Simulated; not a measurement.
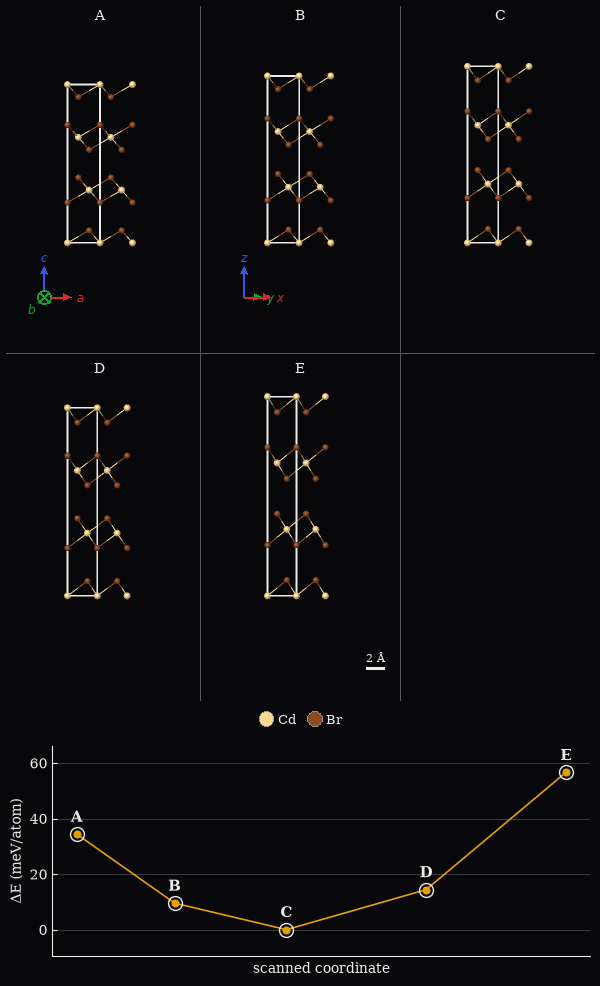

A scan of crystalline CdBr$_{2}$ (R-3m) along one coordinate. x, y and z are the Cartesian axes of the input. A ball-and-stick model of the conventional cell (3 times the calculation's cell), repeated 2 × 2 × 1 with one cell outlined, seen along the b axis. Lengths and directions refer to the drawn axes.

These are results of an electronic-structure code, DFT PBEsol, scalar-relativistic, plane waves, PAW, not measurements. Set-up: plane-wave cutoff 420 eV; k-point mesh 9 × 9 × 9; occupations gaussian; smearing width 0.05 eV; no spin polarisation. Energies (free energies at the smearing named) are counted from the relaxed crystal.

Question: Which coordinate changes from frame to frame?

Answer: The ratio of the cell's length along z to its lengths across, counted as 1 for the reference, is changed at fixed volume (a c/a path), with the atoms kept at their fractional coordinates. In the frames the relative ratio is 0.85 (A), 0.92 (B), 1.00 (C), 1.10 (D), 1.20 (E). The lowest computed point lies at the relative ratio 1.00 (0.0 meV/atom). The end points stand at 34.4 meV/atom (0.85) and 56.6 meV/atom (1.20). The distortion keeps the space group R-3m. At the relative ratio 1.20 the cell of the drawing goes a 3.969 → 3.735 Å, b 3.969 → 3.735 Å, c 19.709 → 22.256 Å.

Timing: 5 of the runs behind this (PBEsol single point; inputs of 3 atoms) took 7.9 to 9.4 s of wall time each (median 8.2 s), on one thread (processor not recorded). The program was a development build.
